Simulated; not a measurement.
```cif
data_structure
_symmetry_space_group_name_H-M 'P 1'
_symmetry_Int_Tables_number 1
_cell_length_a 2.5061
_cell_length_b 2.5061
_cell_length_c 9.8847
_cell_angle_alpha 90.000
_cell_angle_beta 90.000
_cell_angle_gamma 120.000
_cell_volume 53.76
loop_
_atom_site_label
_atom_site_type_symbol
_atom_site_fract_x
_atom_site_fract_y
_atom_site_fract_z
_atom_site_occupancy
B1 B 0.66667 0.33333 0.33303 1
B2 B 0.33333 0.66667 0.66636 1
B3 B 0.00000 0.00000 0.99970 1
N1 N 0.00000 0.00000 0.33274 1
N2 N 0.66667 0.33333 0.66607 1
N3 N 0.33333 0.66667 0.99940 1
```

Space group R3m; a cell that goes back to a database of computed crystals (as listed there, or changed since), not necessarily the ambient phase.

The calculation used an electronic-structure code, DFT PBE+D3(BJ), scalar-relativistic, plane waves, PAW.

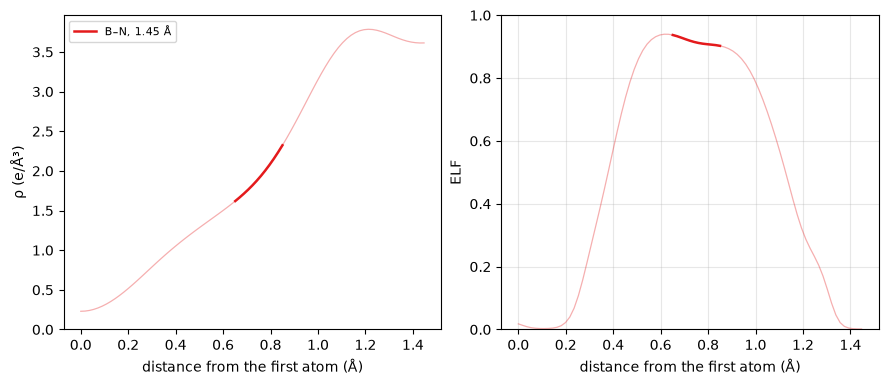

BN. Valence charge density (pseudo) and electron localisation function along straight lines between neighbouring atoms. Thin, pale parts lie inside the atomic spheres.

In a PAW calculation such maps are meaningful between the atoms, not at the nuclei.

What kind of bonding do the profiles show?

B–N (1.45 Å): the density is about 1.8 e/Å³ at the midpoint; the ELF peaks at about 0.95 between the atoms: a shared but strongly polarised pair.

Timing: a run of the PBE+D3(BJ) cell relaxation behind this (2 atoms in its input) took 17 s of wall time on 2 threads of Arm Neoverse V2, with a peak memory of 0.32 GiB. Launch command: `dft run input.yaml --threads 2 --pin off --max-ram 4096MiB --backend cpu --events-out ev --progress --plain --runs-dir out`. The host was shared, so the time is rough. The program was a development build.
